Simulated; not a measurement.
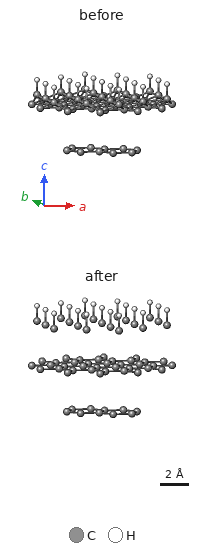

The structure of a slab of composition HC11 (cut from the Fmmm phase) before (top) and after (bottom) a constrained relaxation, at one scale.

The picture is a ball-and-stick view of the atoms within 5.8 Å of the atom that moves most (axes of the 3 × 3 repeat of the cell, outlined in the plane, without the vacuum), seen slightly off an axis.

Case: CH put at a hollow C-C site. The slab is the (0 0 1) face of C with CH on it. 4 atoms are held fixed.

All numbers below come from DFT PBE+D3(BJ), scalar-relativistic, plane waves, PAW.

Input file:
```yaml
crystal:
  lattice:
    - [2.4655379961, 0.0, 0.0]
    - [-1.2327689981, 2.1341461166, 0.0]
    - [0.0, 0.0, 33.6979673684]
  atoms:
    - { symbol: C, position: [0.0833101797, 0.1666203594, 0.2522407333] }
    - { symbol: C, position: [0.4166898203, 0.8333796406, 0.2522407333] }
    - { symbol: C, position: [0.5833101797, 0.1666203594, 0.3531231674] }
    - { symbol: C, position: [0.9166898203, 0.8333796406, 0.3531231674] }
    - { symbol: C, position: [0.0833101797, 0.1666203594, 0.4540031604] }
    - { symbol: C, position: [0.4166898203, 0.8333796406, 0.4540031604] }
    - { symbol: C, position: [0.5833101797, 0.1666203594, 0.5548855944] }
    - { symbol: C, position: [0.9166898203, 0.8333796406, 0.5548855944] }
    - { symbol: C, position: [0.0833101797, 0.1666203594, 0.6557655875] }
    - { symbol: C, position: [0.4166898203, 0.8333796406, 0.6557655875] }
    - { symbol: C, position: [0.75, 0.5, 0.6717902929] }
    - { symbol: H, position: [0.75, 0.5, 0.7044332114] }
basis:
  ecutwfc: 420
kpoints:
  mp_grid: { grid: [12, 12, 1] }
hamiltonian:
  xc: pbe
  dispersion: d3bj
scf:
  occupations: { method: gaussian, width: 0.1 }
output:
  forces: true
  eigenvalues: true
  write_density: true
  write_potential: true
  elf: true
  volumetric_format: npy
relax:
  adjacent_minimum: "off"
  f_tol: 0.03
  max_steps: 70
  constraints: [{ sites: [0, 1, 2, 3] }]
efield:
  axis: 3
  dipole_correction: true
  ramp_width: 0.04
```

Launched with:
```bash
dft run input.yaml --threads 1 --pin off --max-ram 2560MiB --backend cpu --events-out ev --progress --plain --runs-dir out
```

Q: Describe what moved and what it gained.

A: Over 18 accepted moves (20 points after the start) the energy falls by 10.020 eV per cell of the calculation. Largest force component: 11 eV/Å at the start, 0.0017 eV/Å at the end. The line search rejected the trial step at point 15 of the run, counted from 0. 1 step only repeated the SCF at the same geometry. The largest moves, 2.58 Å, are those of C11 and H12. H12 goes along the normal (+c). Largest moves by element: H 2.58 Å, C 2.56 Å. The lattice vectors keep their values. Among the contacts that change: C10–C11 1.522 → 3.424 Å, C11–H12 1.100 → 1.123 Å. Near contacts open: C10–C11 (1.52 → 3.42 Å), C9–C11 (1.52 → 3.42 Å). The run took 26 min on 1 thread of Intel(R) Xeon(R) Processor @ 2.50GHz (Skylake/Cascade Lake) (shared host), peak memory 0.54 GiB.

Limits of the set-up: the periodic images lie only 2.5 Å apart, so the values are limited by the cell's size.
